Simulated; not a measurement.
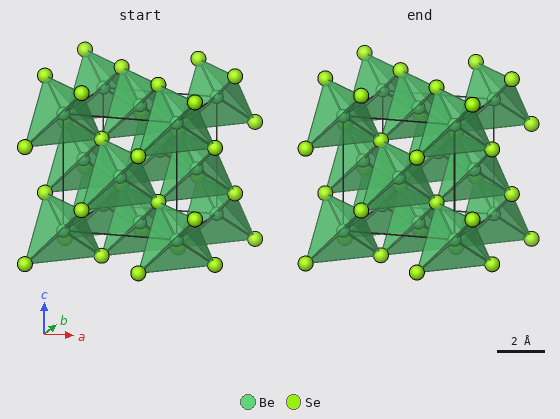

The structure of a crystal of BeSe (built on the database structure type) before (left) and after (right) a relaxation, at one scale.

A polyhedral model of the conventional cell (4 times the calculation's cell), seen slightly off an axis. Lengths and directions refer to the drawn axes.

Computed with DFT, LDA, plane waves, PAW.

The input:
```yaml
crystal:
  lattice:
    - [0.0, 2.588905934, 2.588905934]
    - [2.588905934, 0.0, 2.588905934]
    - [2.588905934, 2.588905934, 0.0]
  atoms:
    - { symbol: Be, position: [0.0, 0.0, 0.0] }
    - { symbol: Se, position: [0.25, 0.25, 0.25] }
kpoints:
  mp_grid: { grid: [8, 8, 8] }
hamiltonian:
  xc: lda
scf:
  occupations: { method: fermi_dirac, width: 0.02 }
relax:
  f_tol: 0.005
  cell: {}
output:
  write_density: true
  write_potential: true
  elf: true
  volumetric_format: npy
```

Launched with:
```bash
dft run input.yaml --threads 2 --pin off --max-ram 29491MiB --backend cpu --events-out ev --progress --plain --runs-dir out
```

Q: Describe what moved and what it gained.

A: The atoms keep their places relative to the cell (all moves are under 0.005 Å). The volume changes by −5.5 %, with a = b = c 5.178 → 5.082 Å (−1.9 %). Among the contacts that change: Be1–Se2 2.242 → 2.200 Å. The space group stays F-43m (No. 216). After 3 accepted moves (4 points after the start) the energy has fallen by 26.3 meV per cell of the calculation. All forces vanish by symmetry, so only the cell relaxes. Pressure: −4.24 GPa at the start and 0.00 GPa at the end. At 1 point the geometry stayed and the basis and grid were re-selected for the new cell (energy shift of 0.3 meV per cell of the calculation at most each time).

Time and hardware: the LDA relaxation behind this (2 atoms in its input) took 4.7 s on 2 threads of AMD EPYC 7R13 (Zen 3), with a peak memory of 0.34 GiB. The host was shared, and the program was a development build.
